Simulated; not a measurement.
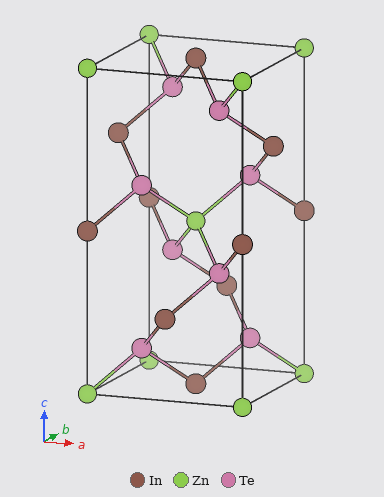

Structure drawing (ball-and-stick), viewed slightly off an axis. Lines trace the edges of the conventional unit cell. Cell: a = 6.18 Å, b = 6.18 Å, c = 12.35 Å, α = 90.00°, β = 90.00°, γ = 90.00°.

Where the cell comes from: a structure as deposited in the Crystallography Open Database, scaled to 102.6 % of the listed volume. No relaxation was applied. A calculation with the program used it as input.

State composition, symmetry and coordination.

Answer. The material is ZnIn₂Te₄. Space group: I-4 (No. 82). Lattice: body-centred tetragonal. In the cell are 2 Zn, 4 In, 8 Te, which makes 2 formula units. Each In atom has four Te in a tetrahedral arrangement at about 2.7 Å around it. Zn is coordinated by four Te in a tetrahedral arrangement at about 2.7 Å. Te bonds to two In and one Zn in a trigonal pyramidal arrangement (about 2.7 Å to In, 2.7 Å to Zn). The bonds build a three-dimensional framework.

The numbers come from DFT, PAW plane waves, r2SCAN, using 500 eV cutoff, k-points about 0.23 Å⁻¹ apart, Gaussian smearing of 0.017 eV, no spin polarisation.

How large a gap does the method give, if there is one?

Answer. A semiconductor at this level, with a gap of 1.62 eV on the k-mesh.

List the Bader charges.

Answer. Zn +0.61 e; In +0.84 e; Te -0.57 e.

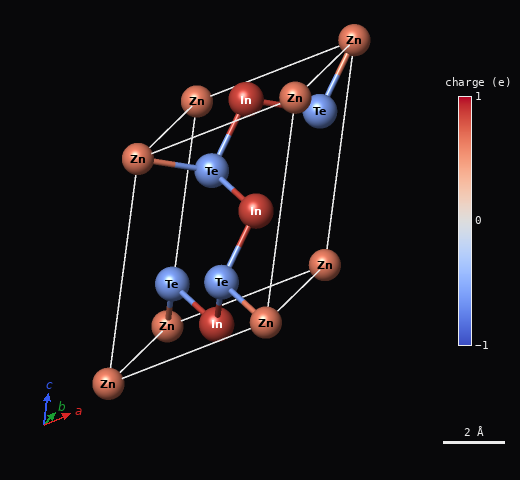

The atoms coloured by those charges. The run's cell of 7 atoms is drawn, so axes and origin can differ from the first picture.

Can this geometry be taken as optimised?

Answer. No. The largest force is 1.53 eV/Å, on Te. The pressure is 4.9 GPa, so the cell would expand.

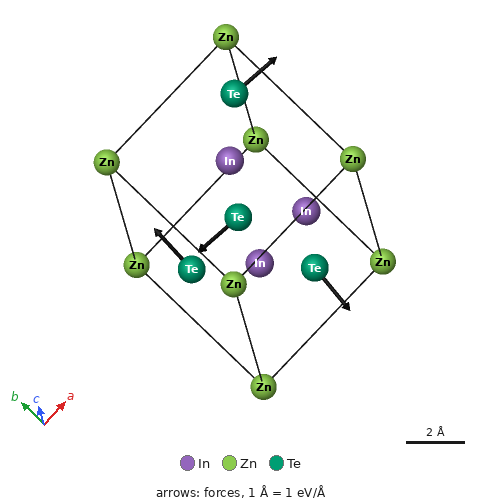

The forces as arrows. The run's cell of 7 atoms is drawn, so axes and origin can differ from the first picture.

Run time: the run behind this (7 atoms in its input) took 2.1 min of wall time on one thread (processor not recorded). The program was a development build.
